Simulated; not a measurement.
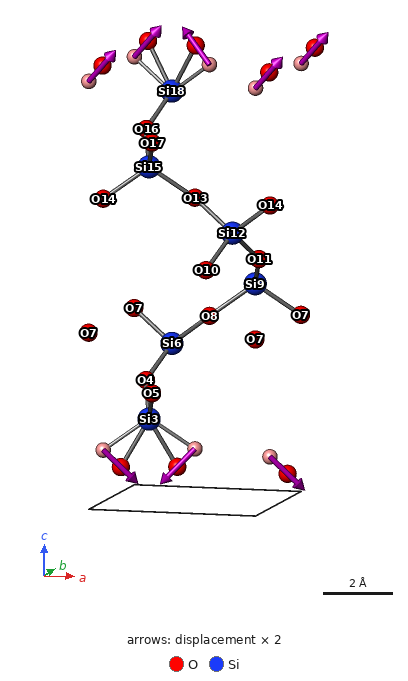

This is a relaxation of a slab of composition Si₃O₇ (cut from the I-42d phase). The starting structure is drawn faded, the final one solid; purple arrows show the displacements, 2 times their true length.

The picture is a ball-and-stick view of the cell of the calculation, outlined in the plane, without the vacuum (origin shifted), seen slightly off an axis.

Case: (0 0 1) slab, atoms relaxed. The slab is the (0 0 1) face of SiO2.

Theory: DFT PBE, scalar-relativistic, plane waves, PAW.

The input:
```yaml
crystal:
  lattice:
    - [5.0267385392, 0.0, 0.0]
    - [0.0, 5.0267385392, 0.0]
    - [0.0, 0.0, 26.0681720115]
  atoms:
    - { symbol: O, position: [0.75, 0.0920112602, 0.2877071701] }
    - { symbol: O, position: [0.25, 0.9079887398, 0.2877071701] }
    - { symbol: Si, position: [0.5, 0.0, 0.3230893084] }
    - { symbol: O, position: [0.4079887398, 0.25, 0.3584714468] }
    - { symbol: O, position: [0.5920112602, 0.75, 0.3584714468] }
    - { symbol: Si, position: [0.5, 0.5, 0.3938535851] }
    - { symbol: O, position: [0.25, 0.5920112602, 0.4292357234] }
    - { symbol: O, position: [0.75, 0.4079887398, 0.4292357234] }
    - { symbol: Si, position: [0.0, 0.5, 0.4646178617] }
    - { symbol: O, position: [0.9079887398, 0.75, 0.5] }
    - { symbol: O, position: [0.0920112602, 0.25, 0.5] }
    - { symbol: Si, position: [0.0, 0.0, 0.5353821383] }
    - { symbol: O, position: [0.75, 0.0920112602, 0.5707642766] }
    - { symbol: O, position: [0.25, 0.9079887398, 0.5707642766] }
    - { symbol: Si, position: [0.5, 0.0, 0.6061464149] }
    - { symbol: O, position: [0.4079887398, 0.25, 0.6415285532] }
    - { symbol: O, position: [0.5920112602, 0.75, 0.6415285532] }
    - { symbol: Si, position: [0.5, 0.5, 0.6769106916] }
    - { symbol: O, position: [0.25, 0.5920112602, 0.7122928299] }
    - { symbol: O, position: [0.75, 0.4079887398, 0.7122928299] }
basis:
  ecutwfc: 420
kpoints:
  mp_grid: { grid: [5, 5, 1] }
hamiltonian:
  xc: pbe
scf:
  occupations: { method: gaussian, width: 0.05 }
output:
  forces: true
  eigenvalues: true
  write_density: true
  write_potential: true
  elf: true
  volumetric_format: npy
relax:
  adjacent_minimum: "off"
  f_tol: 0.02
  max_steps: 60
efield:
  axis: 3
  dipole_correction: true
  ramp_width: 0.04
```

Command:
```bash
dft run input.yaml --threads 2 --pin off --max-ram 5120MiB --backend cpu --events-out ev --progress --plain --runs-dir out
```

**Describe the change and its energy.**

The largest moves relative to the structure's centre, 0.73 Å, are those of O1, O2, O19 and O20. O1 goes at 45° to the normal (−c side). Largest moves by element: O 0.73 Å, Si 0.03 Å. The lattice vectors keep their values. Near-neighbour distances that change, for instance: O19–O20 2.678 → 1.642 Å. Bond angles that change, for instance: O1–Si3–O2 110.9° → 60.5°, O1–Si3–O4 108.8° → 121.4°, O1–Si3–O5 108.8° → 119.6°. Over 9 geometry steps the energy falls by 2.429 eV per cell of the calculation. Largest force component: 0.65 eV/Å at the start, 0.0041 eV/Å at the end. The run took 6.7 min on 2 threads of Arm Neoverse V2 (shared host), peak memory 1.2 GiB.
